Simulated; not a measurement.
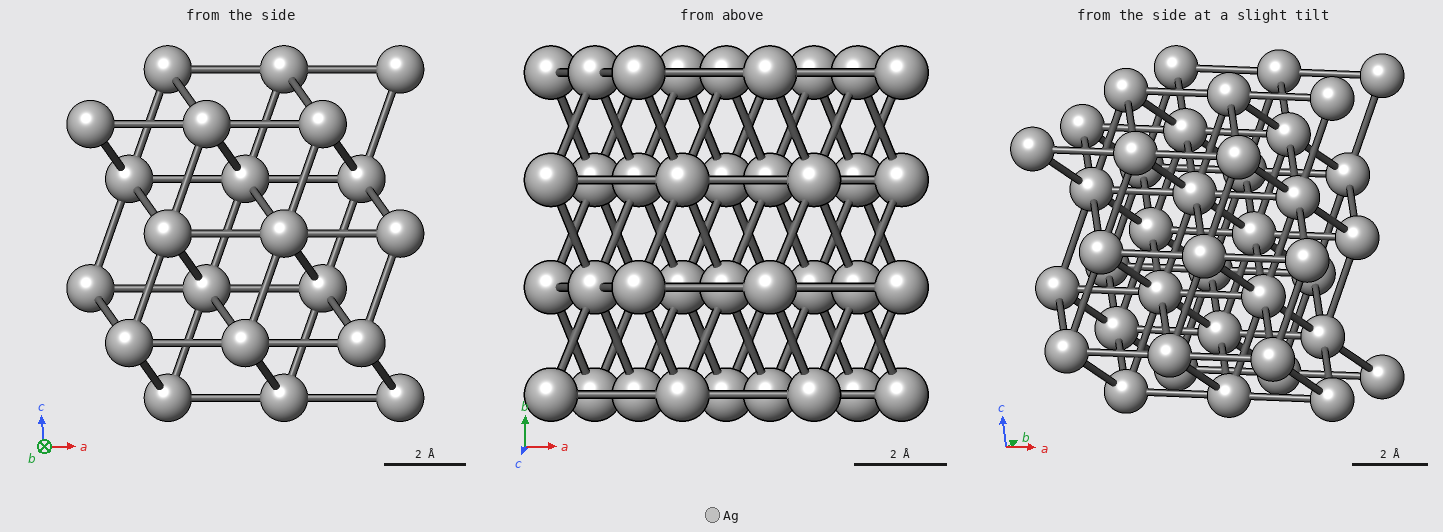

A ball-and-stick picture of a periodic slab, seen from the side, from above and from the side at a slight tilt. The surface normal points up in side views; the vacuum is left out. 3×2 cells are drawn in the plane, with atoms at the edges repeated.

The cell holds 7 Ag.

Q: Estimate the thickness.

A: About 8 Å from the lowest to the highest atom.

Q: Give the sequence of planes from the top.

A: Seven planes: Ag / Ag / Ag / Ag / Ag / Ag / Ag.

Starting structure: a structure listed in the Materials Project. The crystal was then opened or pressed together across a cut. A calculation with the program used it as input.

At this level of theory the run's own cell isn't at rest (stretched, at -6 GPa and forces up to 0.7 eV/Å), so its distances can differ from those at equilibrium, the more so the softer the solid.

Cost: the PBEsol single point behind this (7 atoms in its input) took 2 min (wall time) on 2 threads of Arm Neoverse V2, with a peak memory of 3.2 GiB. The host was shared with other jobs. The program was a development build.
